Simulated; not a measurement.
Input file:

```
crystal:
  lattice:
    - [4.5253, 0.0, 0.0]
    - [-2.26265, 3.9190247597, 0.0]
    - [0.0, 0.0, 4.7214]
  atoms:
    - { symbol: Sr, position: [0.0, 0.0, 0.0] }
    - { symbol: Al, position: [0.3333333333, 0.6666666667, 0.4589] }
    - { symbol: Al, position: [0.6666666667, 0.3333333333, 0.5411] }
    - { symbol: H, position: [0.3333333333, 0.6666666667, 0.0976] }
    - { symbol: H, position: [0.6666666667, 0.3333333333, 0.9024] }
basis:
  ecutwfc: 420
  fft_grid_basis: typed
kpoints:
  mp_grid: { grid: [9, 9, 8] }
hamiltonian:
  xc: pbe
  pseudopotentials: { kind: paw }
scf:
  occupations: { method: gaussian, width: 0.05 }
output:
  forces: true
  stress: true
  eigenvalues: true
  bader: true
  write_density: true
  volumetric_format: npy
  elf: true
```

Launched as:

```sh
dft run input.yaml --threads 2 --pin off --max-ram 4096MiB --backend cpu --events-out ev --progress --plain --runs-dir out
```

The picture shows the conventional cell (a = 4.53 Å, b = 4.53 Å, c = 4.72 Å, α = 90.00°, β = 90.00°, γ = 120.00°).

Space group P-3m1.

All numbers below come from DFT PBE, scalar-relativistic, plane waves, PAW.

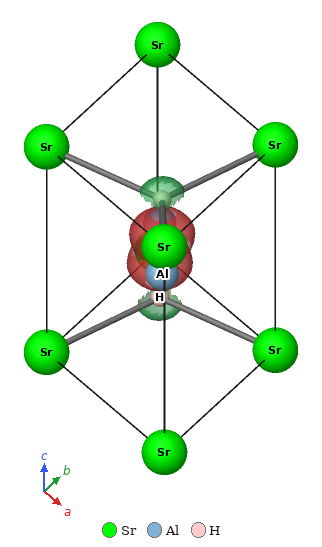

SrAl2H2. Density of the crystal less the densities of its Sr sublattice and of the rest (Al and H), each computed alone with the atoms in place (the rest with spin, the Sr sublattice without): green surfaces at +0.02 and red ones at −0.02 e/Å³, in the conventional cell seen at an oblique angle (the regions close to the nuclei are left out). Cores are masked to 1.0 Å (Sr), 0.8 Å (Al) and 0.4 Å (H).

Core electrons are frozen (PAW), so the fields are smoothed inside the atomic spheres.

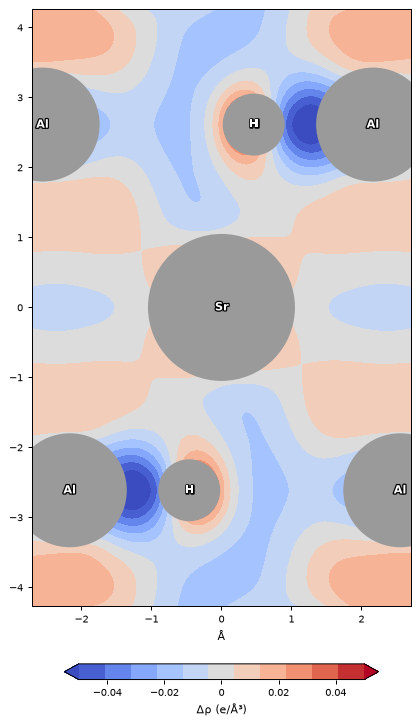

Also shown: a map on the (110) plane of the conventional cell, with grey discs over the atomic cores.

**How does charge move when the Sr sublattice is put in?**

Over the whole cell, outside the masked cores, the largest gain lies at the edge of the masked core of H, and the largest loss lies in the shortest Al–H contact, between the masked cores.
- About 0.4 e is rearranged for each Sr atom.
- By Bader's partition Sr carries +1.40 e, so it gives electrons to the rest.

**How much energy binds the Sr sublattice to the rest, with both frozen?**

E(crystal) − E(Sr sublattice) − E(rest) is −5.1 eV for each Sr atom (negative: bound). The references are the frozen sublattices, not the elements, so this isn't a formation energy. A moment in a sublattice run without spin would make it less negative.

Cost: 3 timed runs behind this took 4 to 66 s of wall time each, on 2 threads of Arm Neoverse N1. The hosts were shared, and the program was a development build.
